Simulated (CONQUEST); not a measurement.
## SiC: molecular dynamics (part 1 of 2)

- system: SiC (4 atoms in the cell)
- method: Kohn-Sham DFT of a periodic cell, PBE with D2, PseudoDojo NC PBE, no spin polarisation (CONQUEST 1.3)

The structure derives from an entry of the Crystallography Open Database.

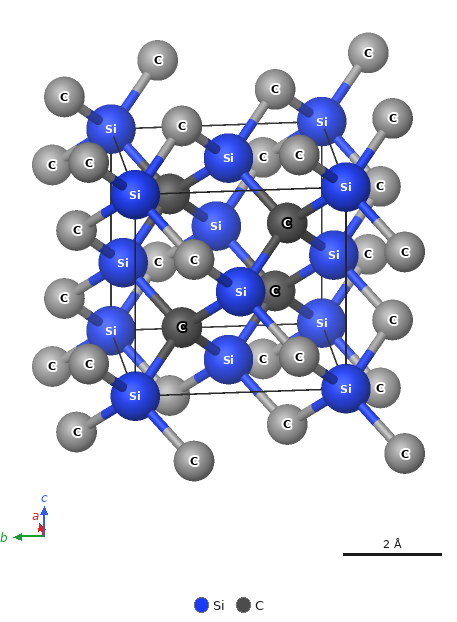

**Figure 1.** The structure as given in the input (ball-and-stick view of the cell 2 times as large as that of the calculation, set on its symmetry axes, seen at an oblique angle; neighbours outside the cell are drawn fainter).

## Input file
```
IO.Title SiC
IO.Coordinates coords.dat
IO.FractionalAtomicCoords T
IO.Iprint 2
IO.Iprint_init 1
General.NumberOfSpecies 2
General.PseudopotentialType hamann
General.DFT_D2 T
AtomMove.TypeOfRun md
Grid.GridCutoff 120
DM.SolutionMethod diagon
Diag.MPMesh T
Diag.GammaCentred T
Diag.MPMeshX 6
Diag.MPMeshY 6
Diag.MPMeshZ 4
Diag.kT 0.00099223
minE.SCTolerance 1e-5
SC.MaxIters 100
IO.AtomChargeOutput T
AtomMove.NumSteps 20
AtomMove.WriteExtXYZ T
AtomMove.OutputFreq 1
AtomMove.WriteXSF F
AtomMove.IonTemperature 300
AtomMove.Timestep 2
MD.Ensemble nve
General.RNGSeed 877
%block ChemicalSpeciesLabel
1 28.090 Si
2 12.010 C
%endblock
```

Launch command:
```bash
Conquest
```

## Log
```
Simulation cell dimensions:     5.8233 a0 x     5.8233 a0 x     8.2354 a0

      Atomic coordinates (a0)
         Atom         X         Y         Z  Species
            1    0.0000    0.0000    0.0000        1
            2    2.9117    2.9117    4.1177        1
            3    0.0000    2.9117    2.0589        2
            4    2.9117    0.0000    6.1766        2

         Monkhorst-Pack mesh:   6 x   6 x   4 gamma-centred
        This calculation includes non-local pseudopotentials,
         with a maximum core radius of      7.12043063

    Job title: SiC
    Job to be run: NVE MD run for    20 steps
      Initial ion temperature:   300.000K

    Ground state search:
      Support functions represented with PAO basis
      1:1 PAO to SF mapping
      Non-spin-polarised electrons
      Solving for the K matrix using diagonalisation
      Using Fermi-Dirac smearing

    Integration grid size:     32 x   32 x   48

    Integration grid spacing:  0.182 a0 x 0.182 a0 x 0.172 a0

    Number of species:  2
    --------------------------------------------------------
    |   #  mass (au)  Charge (e)  SF Rad (a0)  NSF  Label  |
    --------------------------------------------------------
    |   1     28.090       4.000        7.461    4  Si     |
    |   2     12.010       4.000        6.551    4  C      |
    --------------------------------------------------------
          SCF tolerance:                 0.00001000
          SCF iterations:               100

    The functional used will be GGA PBE96

           radial cut-off to be used is taken to be max PAO cut-off radius for this species:    7.120431

           greatest ang. mom. for making density from PAOs:  1

           radial cut-off to be used is taken to be max PAO cut-off radius for this species:    6.247137

           greatest ang. mom. for making density from PAOs:  1
    Minimum blocs/proc is      768. Maximum blocs/proc is      768
    set_atom_dens: In set_atomic_density, electrons :      16.000000000000
 matrix_size & matrix_size_padH =           16          16

    Screened ion int: energy:     -12.690105670490 Ha

    md_run: starting MD run with     20 steps
    init_md: MD ensemble is nve
    init_vel: initial kinetic energy is     300.000 K
    init_thermo: starting
    init_thermo: Thermostat type: none
    init_thermo: Extended system: F
    init_baro:Barostat type:   none
    init_baro:Extended system: F
      PulayMixSC: Starting Pulay mixing, A_up =  0.500 A_dn =  0.500
      PulayMixSC: Spin non-polarised calculation.
          Harris-Foulkes Energy            :       -20.530053131733553 Ha
      PulayMixSC: Pulay iteration     1 residual:              0.15873E-01
          Harris-Foulkes Energy            :       -20.401566080142935 Ha
      PulayMixSC: Pulay iteration     2 residual:              0.35100E-02
          Harris-Foulkes Energy            :       -20.398590365439908 Ha
      PulayMixSC: Pulay iteration     3 residual:              0.11365E-02
          Harris-Foulkes Energy            :       -20.398558563579623 Ha
      PulayMixSC: Pulay iteration     4 residual:              0.30961E-04
          Harris-Foulkes Energy            :       -20.398558084381150 Ha
      PulayMixSC: Pulay iteration     5 residual:              0.44828E-05
      PulayMixSC: Reached SCF tolerance of  0.44828E-05 after      5 iterations
      | Number of electrons      =        15.999993
      |* Harris-Foulkes energy   =       -20.398558084381150 Ha
      |* DFT total energy        =       -20.398558077757492 Ha

      force: Maximum force :        0.00000000(Ha/a0) on atom         1 in z direction
      force: Force Residual:        0.00000000 Ha/a0
      force: Total stress:        -22.98062963   -22.98062963   -23.24510029 GPa
      force: Average pressure:     23.06878652 GPa

      get_E_and_F: Change in energy during last step of electronic optimisation:  0.47920E-06

    MD step:      0 KE:         0.00570018 Ha IntEnergy:         -20.39855808 Ha TotalEnergy:         -20.39285791 Ha
    Ionic temperature       :    300.00000000 K
    write_md_data: starting

    md_run: iteration     1
    integrate_pt: first call
    update_pos_and_box: starting

    Screened ion int: energy:     -12.689218443811 Ha

      PulayMixSC: Starting Pulay mixing, A_up =  0.500 A_dn =  0.500
      PulayMixSC: Spin non-polarised calculation.
          Harris-Foulkes Energy            :       -20.397979067939975 Ha
      PulayMixSC: Pulay iteration     1 residual:              0.22425E-03
          Harris-Foulkes Energy            :       -20.397931534349297 Ha
      PulayMixSC: Pulay iteration     2 residual:              0.76111E-04
          Harris-Foulkes Energy            :       -20.397928079729827 Ha
      PulayMixSC: Pulay iteration     3 residual:              0.31692E-04
          Harris-Foulkes Energy            :       -20.397927671694735 Ha
      PulayMixSC: Pulay iteration     4 residual:              0.12342E-04
          Harris-Foulkes Energy            :       -20.397927604085993 Ha
      PulayMixSC: Pulay iteration     5 residual:              0.18879E-05
      PulayMixSC: Reached SCF tolerance of  0.18879E-05 after      5 iterations
      | Number of electrons      =        15.999995
      |* Harris-Foulkes energy   =       -20.397927604085993 Ha
      |* DFT total energy        =       -20.397927602716305 Ha

      force: Maximum force :        0.01306985(Ha/a0) on atom         3 in x direction
      force: Force Residual:        0.01244098 Ha/a0
      force: Total stress:        -22.02973642   -24.13348383   -23.23719277 GPa
      force: Average pressure:     23.13347101 GPa

      get_E_and_F: Change in energy during last step of electronic optimisation:  0.67609E-07
    integrate_pt: second call

    MD step:      1 KE:         0.00508290 Ha IntEnergy:         -20.39792760 Ha TotalEnergy:         -20.39284470 Ha
    Ionic temperature       :    267.51295983 K
    Maximum force:               0.01306985 Ha/a0
    Force Residual:              0.01244098 Ha/a0
    Energy change:               0.00063048 Ha
    Conserved quantity H'   :    -20.39284470 Ha
    Components of conserved quantity
    Kinetic energy          :      0.00508290 Ha
    Potential energy        :    -20.39792760 Ha

      Simulation cell dimensions:     5.8233 a0 x     5.8233 a0 x     8.2354 a0

      Atomic coordinates (a0)
         Atom         X         Y         Z  Species
            1    0.0052    0.0099    0.0097        1
            2    2.9229    2.9105    4.1183        1
            3    5.7884    2.9113    2.0669        2
            4    2.9082    5.8030    6.1444        2
    get_T_and_KE: KE:     0.005083 Ha
    get_T_and_KE: T:    267.512925 K
    get_P_and_stress:  P:    23.490456 GPa
    get_P_and_stress: PV:     0.000000 Ha
    write_md_data: starting

    md_run: iteration     2
    integrate_pt: first call
    update_pos_and_box: starting

    Screened ion int: energy:     -12.686952196535 Ha

      PulayMixSC: Starting Pulay mixing, A_up =  0.500 A_dn =  0.500
      PulayMixSC: Spin non-polarised calculation.
          Harris-Foulkes Energy            :       -20.396356514094396 Ha
[... 71 further cycles ...]
      PulayMixSC: Pulay iteration     4 residual:              0.38823E-05
      PulayMixSC: Reached SCF tolerance of  0.38823E-05 after      4 iterations
      | Number of electrons      =        15.999995
      |* Harris-Foulkes energy   =       -20.398249314231137 Ha
      |* DFT total energy        =       -20.398249304911886 Ha

      force: Maximum force :        0.00982817(Ha/a0) on atom         1 in z direction
      force: Force Residual:        0.00753940 Ha/a0
      force: Total stress:        -23.11132306   -22.81006821   -23.17632601 GPa
      force: Average pressure:     23.03257243 GPa

      get_E_and_F: Change in energy during last step of electronic optimisation:  0.26899E-06
    integrate_pt: second call

    MD step:     18 KE:         0.00536502 Ha IntEnergy:         -20.39824931 Ha TotalEnergy:         -20.39288429 Ha
    Ionic temperature       :    282.36072402 K
    Maximum force:               0.00982817 Ha/a0
    Force Residual:              0.00753940 Ha/a0
    Energy change:              -0.00074500 Ha
    Conserved quantity H'   :    -20.39288429 Ha
    Components of conserved quantity
    Kinetic energy          :      0.00536502 Ha
    Potential energy        :    -20.39824931 Ha

      Simulation cell dimensions:     5.8233 a0 x     5.8233 a0 x     8.2354 a0

      Atomic coordinates (a0)
         Atom         X         Y         Z  Species
            1    0.0083    0.0257    8.2171        1
            2    2.9028    2.8865    4.1346        1
            3    5.8230    2.9296    2.0611        2
            4    2.9134    5.8041    6.1776        2
    get_T_and_KE: KE:     0.005365 Ha
    get_T_and_KE: T:    282.360705 K
    get_P_and_stress:  P:    23.409371 GPa
    get_P_and_stress: PV:     0.000000 Ha
    write_md_data: starting

    md_run: iteration    19
    integrate_pt: first call
    update_pos_and_box: starting

    Screened ion int: energy:     -12.689398753290 Ha

      PulayMixSC: Starting Pulay mixing, A_up =  0.500 A_dn =  0.500
      PulayMixSC: Spin non-polarised calculation.
          Harris-Foulkes Energy            :       -20.397856359398411 Ha
      PulayMixSC: Pulay iteration     1 residual:              0.21499E-03
          Harris-Foulkes Energy            :       -20.397810815589104 Ha
      PulayMixSC: Pulay iteration     2 residual:              0.70991E-04
          Harris-Foulkes Energy            :       -20.397807558375995 Ha
      PulayMixSC: Pulay iteration     3 residual:              0.24309E-04
          Harris-Foulkes Energy            :       -20.397807296732186 Ha
      PulayMixSC: Pulay iteration     4 residual:              0.55581E-05
      PulayMixSC: Reached SCF tolerance of  0.55581E-05 after      4 iterations
      | Number of electrons      =        15.999995
      |* Harris-Foulkes energy   =       -20.397807296732186 Ha
      |* DFT total energy        =       -20.397807265462280 Ha

      force: Maximum force :        0.01272573(Ha/a0) on atom         2 in z direction
      force: Force Residual:        0.01307921 Ha/a0
      force: Total stress:        -22.09790728   -24.11738831   -23.24005657 GPa
      force: Average pressure:     23.15178405 GPa

      get_E_and_F: Change in energy during last step of electronic optimisation:  0.26164E-06
    integrate_pt: second call

    MD step:     19 KE:         0.00493194 Ha IntEnergy:         -20.39780730 Ha TotalEnergy:         -20.39287536 Ha
    Ionic temperature       :    259.56777766 K
    Maximum force:               0.01272573 Ha/a0
    Force Residual:              0.01307921 Ha/a0
    Energy change:               0.00044202 Ha
    Conserved quantity H'   :    -20.39287536 Ha
    Components of conserved quantity
    Kinetic energy          :      0.00493194 Ha
    Potential energy        :    -20.39780730 Ha

      Simulation cell dimensions:     5.8233 a0 x     5.8233 a0 x     8.2354 a0

      Atomic coordinates (a0)
         Atom         X         Y         Z  Species
            1    0.0095    0.0226    8.2236        1
            2    2.9179    2.8985    4.1388        1
            3    5.7913    2.9186    2.0686        2
            4    2.9069    5.7944    6.1451        2
    get_T_and_KE: KE:     0.004932 Ha
    get_T_and_KE: T:    259.567654 K
    get_P_and_stress:  P:    23.498166 GPa
    get_P_and_stress: PV:     0.000000 Ha
    write_md_data: starting

    md_run: iteration    20
    integrate_pt: first call
    update_pos_and_box: starting

    Screened ion int: energy:     -12.687129786911 Ha

      PulayMixSC: Starting Pulay mixing, A_up =  0.500 A_dn =  0.500
      PulayMixSC: Spin non-polarised calculation.
          Harris-Foulkes Energy            :       -20.396442813278064 Ha
      PulayMixSC: Pulay iteration     1 residual:              0.19396E-03
          Harris-Foulkes Energy            :       -20.396407498012397 Ha
      PulayMixSC: Pulay iteration     2 residual:              0.64689E-04
          Harris-Foulkes Energy            :       -20.396404933557843 Ha
      PulayMixSC: Pulay iteration     3 residual:              0.26406E-04
          Harris-Foulkes Energy            :       -20.396404643488960 Ha
      PulayMixSC: Pulay iteration     4 residual:              0.10715E-04
          Harris-Foulkes Energy            :       -20.396404593850828 Ha
      PulayMixSC: Pulay iteration     5 residual:              0.17567E-05
      PulayMixSC: Reached SCF tolerance of  0.17567E-05 after      5 iterations
      | Number of electrons      =        15.999995
      |* Harris-Foulkes energy   =       -20.396404593850828 Ha
      |* DFT total energy        =       -20.396404592710653 Ha

      force: Maximum force :        0.02356621(Ha/a0) on atom         4 in z direction
      force: Force Residual:        0.02286093 Ha/a0
      force: Total stress:        -21.61503829   -25.39595466   -23.44178484 GPa
      force: Average pressure:     23.48425926 GPa

      get_E_and_F: Change in energy during last step of electronic optimisation:  0.49638E-07
    integrate_pt: second call

    MD step:     20 KE:         0.00356951 Ha IntEnergy:         -20.39640459 Ha TotalEnergy:         -20.39283509 Ha
    Ionic temperature       :    187.86284822 K
    Maximum force:               0.02356621 Ha/a0
    Force Residual:              0.02286093 Ha/a0
    Energy change:               0.00140270 Ha
    Conserved quantity H'   :    -20.39283509 Ha
    Components of conserved quantity
    Kinetic energy          :      0.00356951 Ha
    Potential energy        :    -20.39640459 Ha

      Simulation cell dimensions:     5.8233 a0 x     5.8233 a0 x     8.2354 a0

      Atomic coordinates (a0)
         Atom         X         Y         Z  Species
            1    0.0102    0.0186    8.2306        1
            2    2.9317    2.9102    4.1413        1
            3    5.7631    2.9082    2.0750        2
            4    2.9014    5.7867    6.1165        2
    get_T_and_KE: KE:     0.003570 Ha
    get_T_and_KE: T:    187.862739 K
    get_P_and_stress:  P:    23.734954 GPa
    get_P_and_stress: PV:     0.000000 Ha
    write_md_data: starting

    BIBLIOGRAPHY: Please consider citing the following references in the conquest.bib file

    CONQUEST:         Bowler2002pt, Miyazaki2004, Nakata2020
    Basis:            Bowler2019
    DM:               Bowler:2006xr
    Pseudopotentials: Hamann2013, Bowler2019
    MD:               Arita2014,
    XC functional:    Perdew1996
```

## File coords.dat
```
    5.8233258888     0.0000000000     0.0000000000
    0.0000000000     5.8233258888     0.0000000000
    0.0000000000     0.0000000000     8.2354264511
4
  0.0000000000   0.0000000000   0.0000000000 1 T T T
  0.5000000000   0.5000000000   0.5000000000 1 T T T
  0.0000000000   0.5000000000   0.2500000000 2 T T T
  0.5000000000   0.0000000000   0.7500000000 2 T T T
```

## File coord_next.dat
```
      5.82332588880000035      0.00000000000000000      0.00000000000000000
      0.00000000000000000      5.82332588880000035      0.00000000000000000
      0.00000000000000000      0.00000000000000000      8.23542645110000038
       4
      0.00174875954467941      0.00319800035837683      0.99941785726048238     1  T  T  T
      0.50343452920902609      0.49974497954907476      0.50286088241997651     1  T  T  T
      0.98966192726635482      0.49940167338785962      0.25195500077309757     2  T  T  T
      0.49824216235305013      0.99371896090835488      0.74270671024291202     2  T  T  T
```
